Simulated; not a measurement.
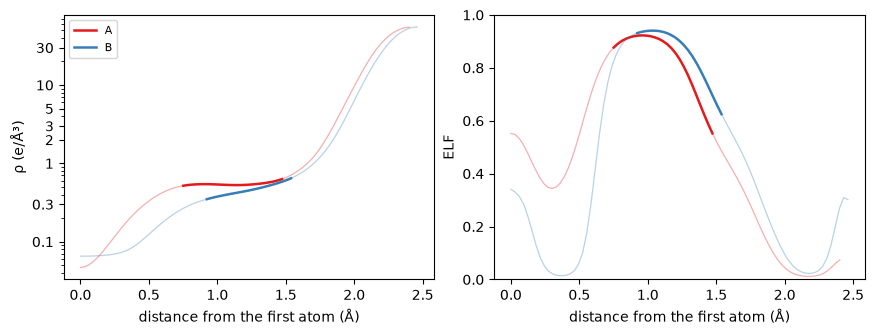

AlSi23Ge24 (cell with a defect). Valence charge density (pseudo) and ELF along straight lines between neighbouring atoms. Thin, pale parts lie inside the atomic spheres.

The program warned that a starting moment wasn't kept; spin-polarised, but the moments vanished.

Method: DFT PBE, scalar-relativistic, plane waves, PAW.

Core electrons are frozen (PAW), and the valence fields are smoothed inside the atomic spheres.

Question: Which curve belongs to which contact (Al–Ge and Si–Ge)? The first atom named is at distance zero.

Answer: Curve A: Si–Ge (2.40 Å): ρ is about 0.53 e/Å³ halfway; the ELF peaks at about 0.90 between the atoms (a covalent bond). Curve B: Al–Ge (2.46 Å): the density is about 0.45 e/Å³ at the midpoint; the ELF peaks at about 0.95 between the atoms, as expected for localised, covalent bonding.

Cost: a run of the PBE relaxation behind this (48 atoms in its input) took 9.3 min of wall time on 4 threads of Arm Neoverse N1, with a peak memory of 4.6 GiB. The host was shared with other jobs. The program was a development build.
